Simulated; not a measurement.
## Run report: Ta19N18, single-point calculation (part 2 of 2)

Continued. System: Ta19N18 (slab, 37 atoms in the cell). Method: DFT PBEsol, scalar-relativistic, plane waves, PAW, no spin polarisation; cutoff 420 eV, 12×3×1 k-mesh, Gaussian smearing of 0.1 eV. The structure derives from an entry of the Crystallography Open Database. It belongs to a series of runs on one base structure; here: (2 0 1) slab cut from the bulk.

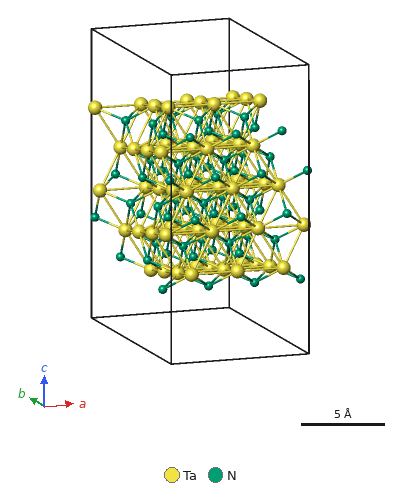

**Figure 1.** The structure (ball-and-stick view of the 3 × 1 repeat of the cell, with the vacuum cut short, seen slightly off an axis). An atom can appear more than once, as a periodic image.

**Output, continued**
```
  k-point 1: bands = ["-62.0993", "-62.0993", "-61.9147", "-61.9147", "-61.8981", "-61.8976", "-61.8424", "-61.8402", "-61.8105", "-61.7943", "-61.7828", "-61.7607", "-61.7407", "-61.7241", "-61.7218", "-61.6917", "-61.6660", "-61.6653", "-61.6444", "-29.0516", "-29.0142", "-28.9498", "-28.9376", "-28.9106", "-28.8776", "-28.8731", "-28.8649", "-28.8369", "-28.7729", "-28.7529", "-28.7345", "-28.6990", "-28.6790", "-28.6510", "-28.6298", "-28.5878", "-28.5058", "-28.4926", "-28.4368", "-28.4216",
      "-28.4105", "-28.3636", "-28.2950", "-28.2803", "-28.2797", "-28.2682", "-28.2361", "-28.2292", "-28.2159", "-28.2087", "-28.1891", "-28.1562", "-28.1346", "-28.1249", "-28.1171", "-28.1069", "-28.0762", "-28.0642", "-28.0543", "-28.0487", "-28.0047", "-28.0003", "-27.9855", "-27.9793", "-27.9656", "-27.9543", "-27.9340", "-27.9302", "-27.9255", "-27.9197", "-27.9099", "-27.8813", "-27.8767", "-27.8531", "-27.8408", "-27.8113", "-10.7973", "-10.4486", "-10.1940", "-9.8958",
      "-9.6777", "-9.5281", "-9.4557", "-9.3877", "-9.2154", "-9.1886", "-9.0506", "-8.9247", "-8.8830", "-8.5388", "-7.5953", "-7.5436", "-7.4665", "-7.4205", "-2.2854", "-2.0678", "-1.6527", "-1.4879", "-1.3477", "-1.1879", "-1.0406", "-1.0185", "-0.9095", "-0.6764", "-0.6215", "-0.4866", "-0.1508", "0.1708", "0.3885", "0.5299", "0.7309", "0.7560", "0.9497", "1.1153", "1.1721", "1.2326", "1.2711", "1.3949", "1.5178", "1.5421",
      "1.6115", "1.6236", "1.7560", "1.7981", "1.8134", "1.9061", "1.9960", "2.0716", "2.1301", "2.1929", "2.3149", "2.3160", "2.4068", "2.4494", "2.5175", "2.7151", "2.8478", "2.8905", "3.1008", "3.1506", "3.2409", "3.3532", "3.3934", "3.4737", "3.5527", "3.6664", "3.7048", "3.9655", "4.0125", "4.1661", "4.3416", "4.4315", "4.4872", "4.4912", "4.6019", "4.6673", "4.6962", "4.7089", "4.9165", "5.0546",
      "5.1004", "5.2292", "5.3848", "5.5118", "5.7105", "5.8021", "5.8769", "6.3111", "6.4116", "6.4832", "6.5831", "6.7153", "6.9220", "6.9761", "7.1225", "7.2422", "7.3303", "7.3723", "7.4310", "7.4574", "7.5674", "7.5719", "7.7384", "7.8180", "7.9065", "8.0456", "8.1744", "8.2833", "8.3560", "8.4274", "8.4597", "8.6511", "8.7707", "8.9005", "8.9154", "9.0333", "9.0709", "9.3003", "9.4659", "9.6395",
      "9.7155", "9.7811", "9.8085", "9.8947", "9.9031", "10.1217"]
  k-point 2: bands = ["-62.0961", "-62.0961", "-61.9116", "-61.9115", "-61.8949", "-61.8944", "-61.8387", "-61.8368", "-61.8071", "-61.7893", "-61.7797", "-61.7580", "-61.7384", "-61.7221", "-61.7189", "-61.6879", "-61.6636", "-61.6622", "-61.6423", "-29.0246", "-29.0072", "-28.9602", "-28.9256", "-28.9202", "-28.8708", "-28.8609", "-28.8489", "-28.8126", "-28.7517", "-28.7027", "-28.6832", "-28.6646", "-28.6402", "-28.6248", "-28.6155", "-28.5719", "-28.5565", "-28.5398", "-28.4993", "-28.4914",
      "-28.4331", "-28.3716", "-28.3459", "-28.3418", "-28.3083", "-28.2765", "-28.2568", "-28.2176", "-28.2048", "-28.1813", "-28.1768", "-28.1573", "-28.1448", "-28.1435", "-28.1235", "-28.1177", "-28.1081", "-28.0994", "-28.0902", "-28.0772", "-28.0571", "-28.0341", "-28.0304", "-28.0215", "-28.0099", "-27.9991", "-27.9821", "-27.9796", "-27.9397", "-27.9356", "-27.9176", "-27.9156", "-27.9095", "-27.8927", "-27.8789", "-27.8605", "-10.8028", "-10.1769", "-9.9543", "-9.8341",
      "-9.5955", "-9.5225", "-9.4888", "-9.3937", "-9.3424", "-9.3234", "-8.9877", "-8.7972", "-8.7768", "-8.5786", "-7.5558", "-7.5148", "-7.4402", "-7.4295", "-2.3463", "-1.7772", "-1.5911", "-1.4298", "-1.0578", "-0.9321", "-0.9212", "-0.7904", "-0.6586", "-0.5868", "-0.4853", "-0.4326", "-0.1490", "-0.0588", "0.1784", "0.2489", "0.3778", "0.6243", "0.7329", "0.8714", "1.0610", "1.2620", "1.3828", "1.3975", "1.4548", "1.4980",
      "1.5758", "1.6847", "1.7153", "1.8178", "1.8728", "1.8796", "1.9318", "2.0708", "2.0982", "2.2456", "2.2512", "2.2653", "2.3643", "2.4822", "2.5041", "2.5163", "2.5746", "2.5803", "2.6720", "2.8341", "3.0495", "3.0952", "3.2728", "3.4042", "3.6011", "3.6937", "3.9046", "4.0531", "4.1519", "4.2710", "4.2943", "4.3191", "4.4005", "4.4118", "4.6754", "4.7834", "4.8878", "5.0974", "5.1816", "5.2649",
      "5.4007", "5.4499", "5.7539", "5.7816", "5.8325", "5.9470", "6.0437", "6.3125", "6.3510", "6.4304", "6.4867", "6.5651", "6.7427", "6.7715", "6.8737", "7.0246", "7.0452", "7.1147", "7.2017", "7.3784", "7.4802", "7.5257", "7.6671", "7.8008", "7.9155", "7.9327", "7.9526", "8.1044", "8.2804", "8.4416", "8.5078", "8.6106", "8.7294", "8.8688", "9.0461", "9.1118", "9.2724", "9.4368", "9.4482", "9.4800",
      "9.5535", "9.6958", "9.7282", "9.8002", "9.9704", "10.1854"]
  k-point 18: bands = ["-62.0516", "-62.0516", "-61.8681", "-61.8681", "-61.8491", "-61.8491", "-61.7885", "-61.7885", "-61.7456", "-61.7322", "-61.7205", "-61.7205", "-61.7177", "-61.6874", "-61.6874", "-61.6256", "-61.6256", "-61.6235", "-61.6234", "-29.1199", "-29.1157", "-29.0609", "-29.0216", "-29.0058", "-28.9714", "-28.9620", "-28.9413", "-28.9401", "-28.9294", "-28.9099", "-28.8961", "-28.8601", "-28.8130", "-28.8087", "-28.7642", "-28.7386", "-28.7252", "-28.7204", "-28.7140", "-28.6889",
      "-28.6785", "-28.6319", "-28.6034", "-28.5962", "-28.5833", "-28.5356", "-28.5299", "-28.5105", "-28.4493", "-28.4153", "-28.4040", "-28.3592", "-28.3529", "-28.3518", "-28.3300", "-28.3180", "-28.2947", "-28.2844", "-28.2590", "-28.2510", "-28.2353", "-28.2331", "-28.2220", "-28.1869", "-28.1786", "-28.1683", "-28.1353", "-28.1345", "-28.1076", "-28.1009", "-28.0789", "-28.0720", "-28.0555", "-28.0279", "-27.9835", "-27.9726", "-9.5718", "-9.4996", "-9.2991", "-9.2704",
      "-9.1406", "-9.1006", "-8.9803", "-8.9384", "-8.8143", "-8.7073", "-8.6215", "-8.5549", "-8.3218", "-8.2368", "-7.0312", "-7.0298", "-6.9694", "-6.9544", "-2.2128", "-2.1009", "-1.6702", "-1.5232", "-1.3866", "-1.2415", "-1.0341", "-0.9745", "-0.8923", "-0.8378", "-0.7550", "-0.5790", "-0.3940", "-0.3394", "-0.1867", "-0.0867", "0.0032", "0.0400", "0.0809", "0.1149", "0.2238", "0.3002", "0.3386", "0.6010", "0.6807", "0.7790",
      "0.8240", "0.9073", "0.9570", "1.0197", "1.1999", "1.2500", "1.3747", "1.4933", "1.5294", "1.6216", "1.7250", "1.8058", "1.8282", "1.9355", "2.0204", "2.0501", "2.0832", "2.3105", "2.3969", "2.4176", "2.6038", "2.7237", "3.0917", "3.1216", "3.2363", "3.2698", "3.3685", "3.5409", "3.7564", "4.1087", "4.3940", "4.5770", "4.6791", "4.7014", "4.7483", "4.8060", "4.9057", "4.9728", "5.1457", "5.1739",
      "5.2504", "5.5441", "5.6721", "5.7182", "6.0705", "6.1466", "6.3787", "6.4305", "6.8279", "7.0168", "7.2225", "7.3809", "7.5255", "7.6544", "7.9128", "8.0030", "8.1812", "8.2436", "8.3629", "8.4126", "8.6522", "8.6768", "8.8085", "8.9331", "9.1070", "9.3166", "9.4121", "9.5204", "9.6307", "9.8568", "10.0160", "10.0601", "10.1627", "10.2616", "10.3779", "10.4066", "10.5612", "10.5715", "10.8394", "10.8853",
      "10.9537", "10.9982", "11.0251", "11.0970", "11.1542", "11.1907"]
```

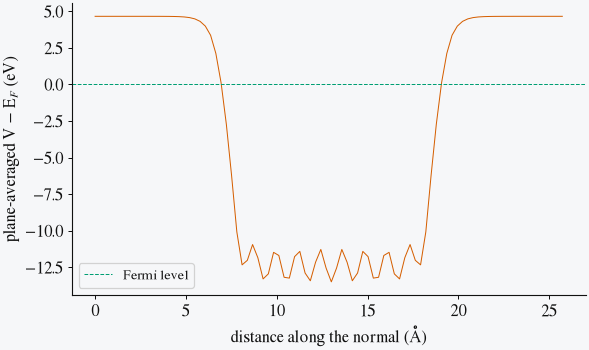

**Figure 2.** Plane average of the electrostatic potential energy of an electron across the cell, from the Fermi level. The vacuum level lies 4.66 eV above the Fermi level.

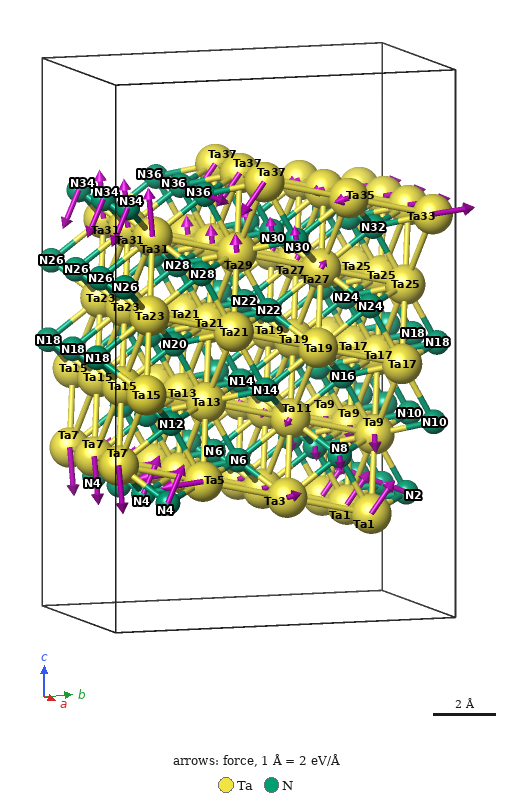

**Figure 3.** Forces on the atoms as pink arrows (ball-and-stick view of the 3 × 1 repeat of the cell, with the vacuum cut short, seen slightly off an axis; atoms are numbered from 1 in the order of the input); the smallest are left out. The largest act on Ta7, Ta31 (3.23 eV/Å); Ta5, Ta33 (2.92 eV/Å); N4, N34 (2.77 eV/Å); Ta1, Ta37 (2.69 eV/Å), among others. The geometry is not a stationary point of this energy.

This output came from the following input.

**The input**
```yaml
crystal:
  lattice:
    - [2.8894657382, 0.0, 0.0]
    - [-1.4447328691, 11.985719399, 0.0]
    - [0.0, 0.0, 26.0124303691]
  atoms:
    - { symbol: Ta, position: [0.8804485151, 0.7608970303, 0.2883236935] }
    - { symbol: "N", position: [0.4474889444, 0.8949778889, 0.3079233515] }
    - { symbol: Ta, position: [0.7608970303, 0.5217940606, 0.3118432831] }
    - { symbol: "N", position: [0.0743051162, 0.1486102323, 0.3157632147] }
    - { symbol: Ta, position: [0.6413455454, 0.2826910909, 0.3353628727] }
    - { symbol: "N", position: [0.2083859747, 0.4167719495, 0.3549625307] }
    - { symbol: Ta, position: [0.5217940606, 0.0435881212, 0.3588824623] }
    - { symbol: "N", position: [0.8352021464, 0.6704042929, 0.3628023939] }
    - { symbol: Ta, position: [0.4022425757, 0.8044851515, 0.3824020519] }
    - { symbol: "N", position: [0.969283005, 0.9385660101, 0.4020017099] }
    - { symbol: Ta, position: [0.2826910909, 0.5653821818, 0.4059216415] }
    - { symbol: "N", position: [0.5960991767, 0.1921983535, 0.4098415731] }
    - { symbol: Ta, position: [0.163139606, 0.3262792121, 0.4294412312] }
    - { symbol: "N", position: [0.7301800353, 0.4603600706, 0.4490408892] }
    - { symbol: Ta, position: [0.0435881212, 0.0871762424, 0.4529608208] }
    - { symbol: "N", position: [0.356996207, 0.7139924141, 0.4568807524] }
    - { symbol: Ta, position: [0.9240366363, 0.8480732726, 0.4764804104] }
    - { symbol: "N", position: [0.4910770656, 0.9821541312, 0.4960800684] }
    - { symbol: Ta, position: [0.8044851515, 0.6089703029, 0.5] }
    - { symbol: "N", position: [0.1178932373, 0.2357864747, 0.5039199316] }
    - { symbol: Ta, position: [0.6849336666, 0.3698673332, 0.5235195896] }
    - { symbol: "N", position: [0.2519740959, 0.5039481918, 0.5431192476] }
    - { symbol: Ta, position: [0.5653821818, 0.1307643635, 0.5470391792] }
    - { symbol: "N", position: [0.8787902676, 0.7575805352, 0.5509591108] }
    - { symbol: Ta, position: [0.4458306969, 0.8916613938, 0.5705587688] }
    - { symbol: "N", position: [0.0128711262, 0.0257422524, 0.5901584269] }
    - { symbol: Ta, position: [0.3262792121, 0.6525584241, 0.5940783585] }
    - { symbol: "N", position: [0.6396872979, 0.2793745958, 0.5979982901] }
    - { symbol: Ta, position: [0.2067277272, 0.4134554544, 0.6175979481] }
    - { symbol: "N", position: [0.7737681565, 0.547536313, 0.6371976061] }
    - { symbol: Ta, position: [0.0871762424, 0.1743524847, 0.6411175377] }
    - { symbol: "N", position: [0.4005843282, 0.8011686564, 0.6450374693] }
    - { symbol: Ta, position: [0.9676247575, 0.935249515, 0.6646371273] }
    - { symbol: "N", position: [0.5346651868, 0.0693303736, 0.6842367853] }
    - { symbol: Ta, position: [0.8480732726, 0.6961465453, 0.6881567169] }
    - { symbol: "N", position: [0.1614813585, 0.322962717, 0.6920766485] }
    - { symbol: Ta, position: [0.7285217878, 0.4570435756, 0.7116763065] }
basis:
  ecutwfc: 420
kpoints:
  mp_grid: { grid: [12, 3, 1] }
hamiltonian:
  xc: pbesol
scf:
  occupations: { method: gaussian, width: 0.1 }
output:
  forces: true
  stress: true
  eigenvalues: true
efield:
  axis: 3
  dipole_correction: true
  ramp_width: 0.04
```

Command:
```bash
dft run input.yaml --threads 4 --pin off --max-ram 10240MiB --backend cpu --events-out ev --progress --plain --runs-dir out
```

**Summary**

```tsv
quantity	value
outcome	converged
electrons treated	337
free energy	−193161.0528 eV
work function, top face	4.66 eV
work function, bottom face	4.66 eV
Fermi energy	6.439 eV
gap on the k-point mesh	none (metallic)
work function (upper face)	4.66 eV
largest force (length of the vector)	3.231 eV/Å
hardware	4 threads of Intel Xeon @ 2.50GHz (Skylake/Cascade Lake), 192 GiB of memory available, shared host
wall time	3.1 min (CPU time 12 min)
peak memory	4.6 GiB
```

The program warns: the k-point mesh lowers the symmetry that the run can use. Spin–orbit coupling is left out, which matters for Ta. The cell holds an odd number of electrons but the run has no spin polarisation.
